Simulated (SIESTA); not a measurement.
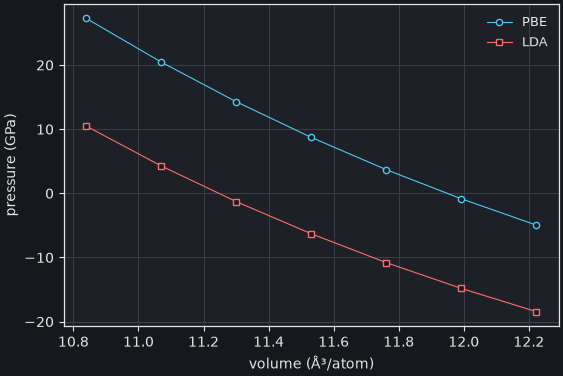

The figure shows the pressure against volume, with one curve for each functional, for HfO₂ (space group P2_1/c).

Method: DFT in numerical atomic orbitals with pseudopotentials, no spin polarisation; energies at scaled volumes of the given cell, shape and fractions fixed, counted from the fit's minimum, third-order Birch-Murnaghan fit (SIESTA 5.4.2). All runs: no spin polarisation.

occupations Fermi–Dirac; smearing width 0.05 eV; potentials PseudoDojo 0.4 standard, converted to PSML, two zetas on semicore shells.

Settings that differ: PBE: k mesh 5×5×5; LDA: k mesh 4×4×4.

Question: Order the curves by fitted equilibrium volume, smallest first.

Answer: LDA 11.244, PBE 11.947 Å³/atom.

Question: Order the curves by fitted bulk modulus, smallest first.

Answer: PBE 227.9, LDA 264.3 GPa.

Question: For PBE: how does the pressure vary with volume?

Answer: It falls from 27.27 GPa at volume 10.84 Å³/atom to −4.96 GPa at 12.22 Å³/atom, and changes sign near 11.95 Å³/atom.

Question: For LDA: read off the course of the pressure.

Answer: It falls from 10.48 GPa at volume 10.84 Å³/atom to −18.45 GPa at 12.22 Å³/atom, and changes sign near 11.25 Å³/atom.

Caveats: mulliken charges mean little with such far-reaching orbitals; short basis over semicore shells; the atomic fractions, and in a volume scan the shape, are frozen while scaling, which makes layered, chain and framework solids too stiff.

Wall-clock times with 12 atoms in the input: LDA single point (7 runs), 2.6 to 3.1 min each; PBE single point (7 runs), 2.8 to 3.7 min each; LDA equation of state, 20 min; PBE equation of state, 22 min. They ran on one thread of Intel Xeon 6975P-C (Granite Rapids). This isn't a like-for-like benchmark. The hosts were shared with other jobs.
